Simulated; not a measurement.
## Electronic structure of ZrO₂ in real space

Input file:

```
crystal:
  lattice:
    - [-2.0440721983, 2.0440721983, 5.4464707501]
    - [2.0440721983, -2.0440721983, 5.4464707501]
    - [2.0440721983, 2.0440721983, -5.4464707501]
  atoms:
    - { symbol: Zr, position: [0.0, 0.0, 0.0] }
    - { symbol: Zr, position: [0.75, 0.25, 0.5] }
    - { symbol: O, position: [0.8000624189, 0.8000624189, 0.0] }
    - { symbol: O, position: [0.1999375811, 0.1999375811, 0.0] }
    - { symbol: O, position: [0.9499375811, 0.4499375811, 0.5] }
    - { symbol: O, position: [0.5500624189, 0.0500624189, 0.5] }
kpoints:
  mp_grid: { grid: [10, 10, 10] }
  band_path:
    path:
      - [0.0, 0.0, 0.0]
      - [0.0, 0.0, 0.5]
      - [0.25, 0.25, 0.25]
      - [0.0, 0.5, 0.0]
      - [0.5, 0.5, -0.5]
      - [0.2852129265, 0.7147870735, -0.2852129265]
      - [-0.2852129265, 0.2852129265, 0.2852129265]
      - [-0.070425853, 0.070425853, 0.5]
      - [0.5, 0.5, -0.070425853]
      - [0.15, 0.15, -0.15]
    npoints: 1
hamiltonian:
  xc: r2scan
scf:
  occupations: { method: fixed }
  n_extra_bands: 5
output:
  forces: true
  stress: true
  eigenvalues: true
  write_density: true
  write_potential: true
  elf: true
  volumetric_format: npy
```

Command:

```sh
dft run input.yaml --threads 4 --pin off --max-ram 4608MiB --backend cpu --events-out ev --progress --plain --runs-dir out
```

Below, planes, directions and counts refer to the conventional cell (a = 4.09 Å, b = 4.09 Å, c = 10.89 Å, α = 90.00°, β = 90.00°, γ = 90.00°).

Space group I4₁/amd; a structure from a database of computed crystals, not necessarily the ambient phase; started from the database structure prototype, which need not be the ambient phase; changed on purpose from its base cell (hydrostatic strain +1.9%); computed pressure about −9 GPa in this cell.

Computed with DFT, r2SCAN, plane waves, PAW.

The density is the valence pseudo-density of a PAW calculation; it isn't the true density close to the nuclei.

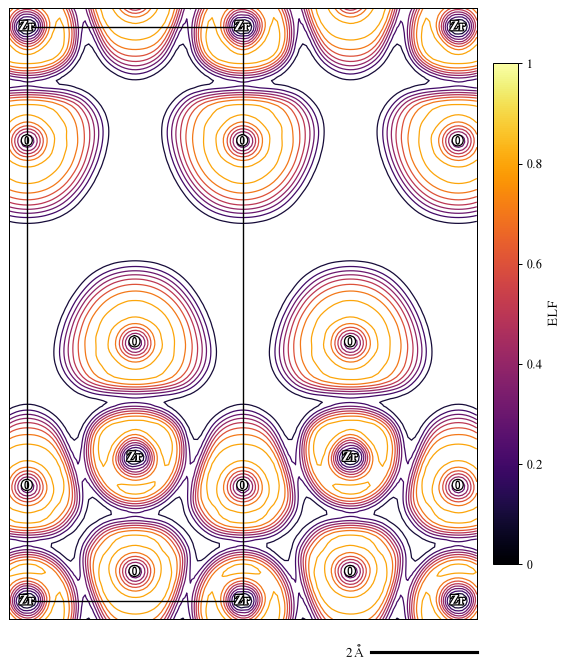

Figure 1. ELF on the (100) plane of the conventional cell.

What does the map show?

The plane passes through Zr and O nuclei.
Zr–O (2.12 Å): the ELF peaks at about 0.85 in the valence shell of O, 0.6 Å from its nucleus, and drops to about 0.20 between the two atoms (no localised pair shows between them).
Zr–O (2.18 Å): the ELF peaks at about 0.85 in the valence shell of O, 0.6 Å from its nucleus, and drops to about 0.20 between the two atoms (no shared electron pair shows on this line).
The features right at Zr lie inside the PAW spheres, where the map follows smoothed inner orbitals and isn't to be read closely.

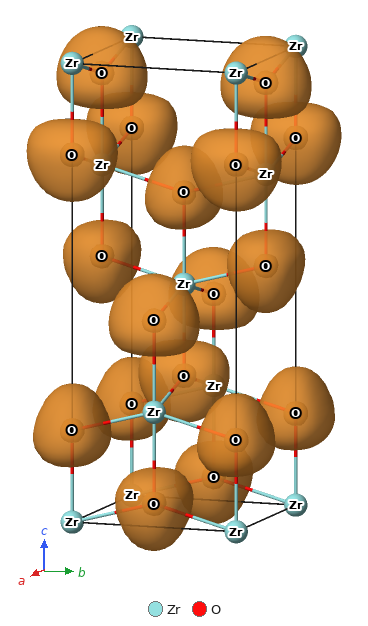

Figure 2. Isosurface of the ELF at 0.6 (orange), seen slightly off an axis. Only the valence region is drawn (cores and ρ < 0.01 e/Å³ removed). Sticks mark near contacts.

Where are the electrons localised?

The ELF exceeds this value in eight regions wrapped around O (the valence shell of each), counted in one cell of 12 atoms. Regions shared between cells count once.

Does the calculation give a band gap?

It is gapped, with a Kohn–Sham gap of 4.3 eV on the k-point mesh (the band edges may lie off the mesh, which would make the gap smaller).

Cost: the r2SCAN single point behind this (6 atoms in its input) took 14 s of wall time on 4 threads of Arm Neoverse V1, with a peak memory of 0.96 GiB. The host was shared with other jobs. The program was a development build.
